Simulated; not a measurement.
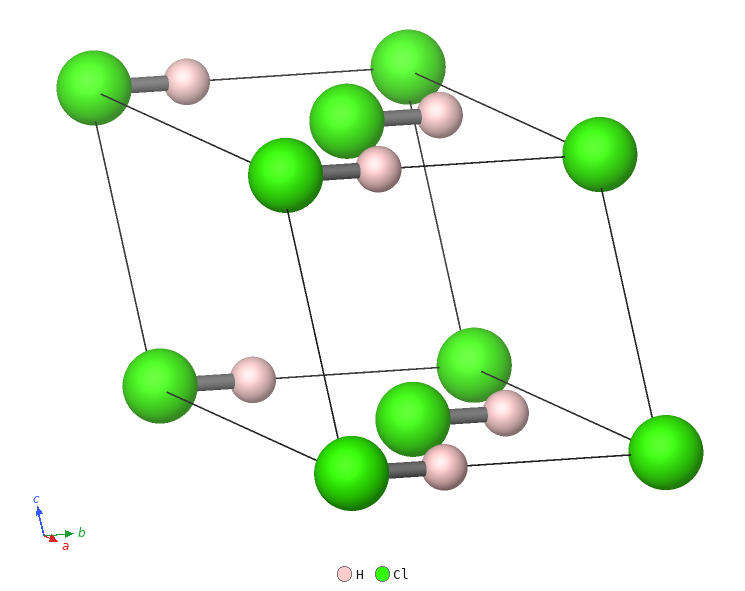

View slightly off an axis, drawn as a ball-and-stick model. One conventional unit cell is framed, with atoms on its boundary repeated.

The cell is given by a = 6.94 Å, b = 4.34 Å, c = 4.25 Å, α = 90.00°, β = 124.24°, γ = 90.00°.

Q: Which compound is drawn?

A: HCl. The cell holds 2 H, 2 Cl, counting shared atoms by their share.

Q: Identify the space group.

A: C2 (No. 5), with H on 2a and Cl on 2a.

Q: Is the bonded network molecular, chain-like, layered or three-dimensional?

A: The bonds build separate HCl groups.

The structure comes from a structure listed in the Materials Project. The cell was then strained or its atoms displaced on purpose. It went into a calculation with the program.

Cost: the PBEsol single point behind this (2 atoms in its input) took 14 s of wall time on one thread of Arm Neoverse N1. The host was shared with other jobs. The program was a development build.
